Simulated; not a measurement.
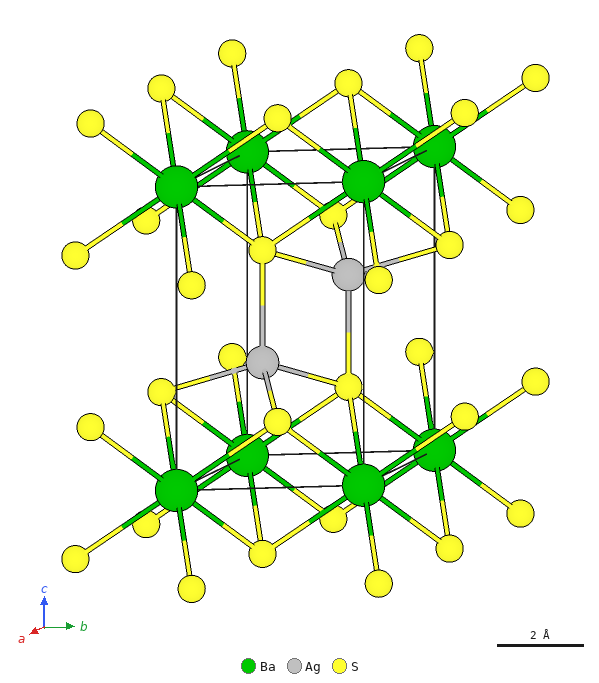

The figure gives a ball-and-stick picture of the atoms, viewed slightly off an axis. Lines trace the edges of the simulation cell. A few atoms beyond the faces are included.

```yaml
crystal:
  lattice:
    - [4.40040, 0.00000, 0.00000]
    - [-2.20020, 3.81086, 0.00000]
    - [0.00000, 0.00000, 7.21762]
  atoms:
    - { symbol: Ba, position: [0.00000, 0.00000, 0.00000] }
    - { symbol: Ag, position: [0.33330, 0.66670, 0.62250] }
    - { symbol: Ag, position: [0.66670, 0.33330, 0.37750] }
    - { symbol: S, position: [0.33330, 0.66670, 0.25290] }
    - { symbol: S, position: [0.66670, 0.33330, 0.74710] }
```

The calculation: unnamed code, DFT, PAW plane waves, PBE, with a cutoff energy of 420 eV, a 7×7×4 grid in reciprocal space, Fermi-Dirac smearing of 0.1 eV, no spin polarisation.

Question: Give the Bader charge of each element.

Answer: Ba +1.38 e; Ag +0.30 e; S -0.99 e.

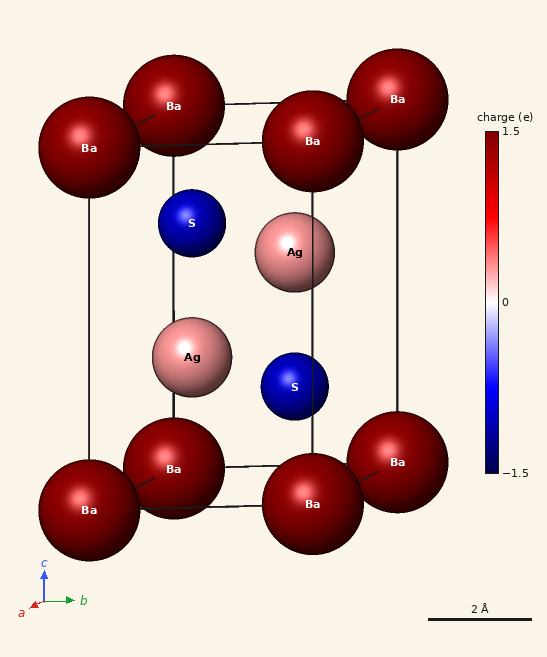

The atoms coloured by those charges.

Where the cell comes from: a structure as deposited in the Crystallography Open Database, scaled to 101.0 % of the listed volume. No relaxation was applied. It was run through an electronic-structure code as a DFT input.

Timing: the run behind this (5 atoms in its input) took 55 s of wall time on one thread (processor not recorded). The program was a development build.
